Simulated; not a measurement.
System: LiCNO, space group R3m, 4 atoms in the primitive cell, relaxed with r2SCAN.

```xyz
4
Lattice="1.6177 0.9340 4.7492 -1.6177 0.9340 4.7492 0.0000 -1.8680 4.7492" Properties=species:S:1:pos:R:3 pbc="T T T"
Li    0.0000    0.0000    0.0938
C     0.0000    0.0000    7.0826
N     0.0000    0.0000    5.8995
O     0.0000    0.0000    8.2955
```

Method: PBE, built-in PAW set, no spin polarisation, no spin-orbit coupling, 10×10×10 k mesh, 420 eV cutoff.

What does the calculation give for the electronic structure? The path is Γ–T–H2|H0–L–Γ–S0|S2–F–Γ.

The bands leave a gap. The gap along this path is 4.90 eV and indirect, from the valence-band top at T to the conduction-band bottom at Γ; the smallest direct gap is 5.05 eV, at Γ. Two bands meet at the valence-band top at T: it is doubly degenerate (spin aside). The top valence band spans 1.3 eV and the lowest conduction band 1.8 eV. The direct gaps are 6.46 eV at L, 5.05 eV at Γ and 6.26 eV at F.

LDA, GGA and most meta-GGA functionals understate gaps. The cell is at 4 GPa in this functional. The cell comes from a database of computed structures, and whether it is the stable form of this composition wasn't checked. In reduced coordinates of the cell that was run, L is (0.5, 0, 0) and F is (0.5, 0.5, 0).

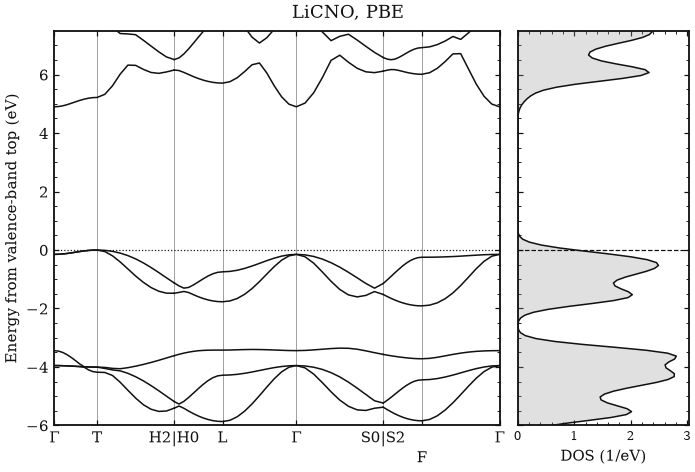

Band structure and density of states. Energies are counted from the top of the valence band. The DOS curve is built from the levels of the k mesh with Gaussians 0.55 eV wide, which also blur the band edges; ripples of that width can come from the mesh.

Time and hardware: the PBE band structure behind this (4 atoms in its input) needed 8.8 s (wall time) on 2 threads of Arm Neoverse N1, with a peak memory of 0.38 GiB. The command was `dft run input.yaml --threads 2 --pin off --max-ram 2211MiB --backend cpu --events-out ev --progress --plain --runs-dir out`. The host was shared, and the program was a development build.
